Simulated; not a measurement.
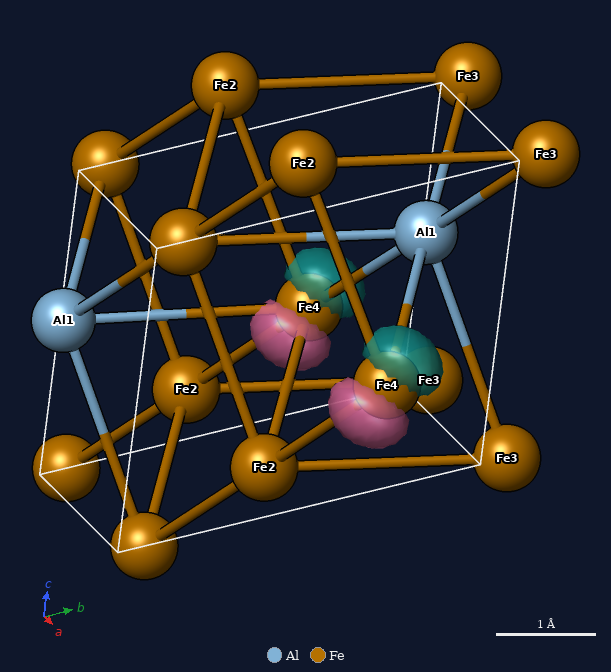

AlFe₃: one atom of the 4-atom cell (and its periodic copies) was moved a little. Density after less density before, teal at +1 and pink at −1 e/Å³, seen slightly off an axis; cell a = 4.08 Å, b = 4.08 Å, c = 4.08 Å, α = 60.00°, β = 60.00°, γ = 60.00°. The lobes lie largely inside the PAW sphere, where the density is a smoothed one.

Space group Fm-3m; the calculation finds a residual pressure of about −3 GPa at this fixed cell; spin-polarised. Net moment 6.0 μB in the 4-atom cell of the calculation; other magnetic orders weren't tried. The cell comes from a database of computed structures, not from a measurement.

The calculation used DFT PBE, scalar-relativistic, plane waves, PAW.

Which atom moved, and which way?

Answer. Fe4 moved towards the teal lobe, up and to the right in the picture. In the run the shift was 0.05 Å along [−1 1 1] in the axes of the cell drawn.

What restoring force does the calculation give for this move?

Answer. The force on it changes by 0.37 eV/Å along the move, against it: a stiffness of about 7.3 eV/Å² for this sublattice shift.

Timing: of two timed runs behind this (inputs of 4 atoms), the shorter needed 43 s of wall time and the longer 2.1 min, on 2 threads of Arm Neoverse N1. Launch command: `dft run input.yaml --threads 2 --pin off --max-ram 4096MiB --backend cpu --events-out ev --progress --plain --runs-dir out`. The hosts were shared, and the program was a development build.
